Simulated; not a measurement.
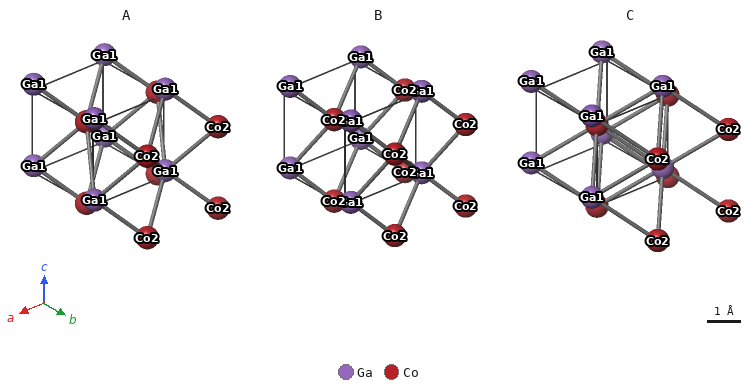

3 geometries from one relaxation of a crystal of GaCo (set up in P1), in shuffled order. The picture is a ball-and-stick view of the cell of the calculation, repeated 2 × 2 × 2 with one cell outlined, seen from a free direction.

Computed with DFT PBE, scalar-relativistic, plane waves, PAW. Set-up: plane-wave cutoff 420 eV; k-point mesh 12 × 12 × 12; occupations gaussian; smearing width 0.15 eV; collinear spin; atoms relaxed in a fixed cell; force threshold 0.01 eV/Å; at most 80 steps.

### Put them in the order of the run, from the start to the converged end.

B, A, C. They are steps 0, 1, 3, at +1388 meV per atom, +357 meV per atom relative to the last. The largest moves, 0.37 Å, are those of Ga1 and Co2. Ga1 goes along [2 −3 1]. By element the largest moves are Ga 0.37 Å, Co 0.37 Å. The cell stays as it was. Among the contacts that change: Ga1–Co2 3.194 → 2.496 Å, Ga1–Co2 (another image) 1.838 → 2.495 Å, Ga1–Co2 (another image) 3.000 → 2.496 Å, Ga1–Co2 (another image) 2.870 → 2.496 Å. New near contacts form: Ga1–Co2 (3.00 → 2.50 Å), Ga1–Co2 (3.19 → 2.50 Å). Among the angles between lasting bonds that change: Co2–Ga1–Co2 146.6° → 180.0°, Ga1–Co2–Ga1 146.6° → 180.0°, Ga1–Co2–Ga1 135.3° → 109.5°. The space group (tolerance 0.01 Å) goes from P1 (No. 1) to Pm-3m (No. 221). After 3 geometry steps the energy has fallen by 1388 meV per atom. The largest force component goes from 7.2 to 0.0014 eV/Å. The program noted that the starting moments weren't kept. The run may lie on a higher electronic state than the lowest, so the end point isn't shown to be the ground-state structure.

The PBE relaxation behind this (2 atoms in its input) took 2.9 min on 2 threads of Intel Xeon 6975P-C (Granite Rapids), with a peak memory of 1.2 GiB. Command: `dft run input.yaml --threads 2 --pin off --max-ram 5120MiB --backend cpu --events-out ev --progress --plain --runs-dir out`. The host was shared with other jobs. The program was a development build.
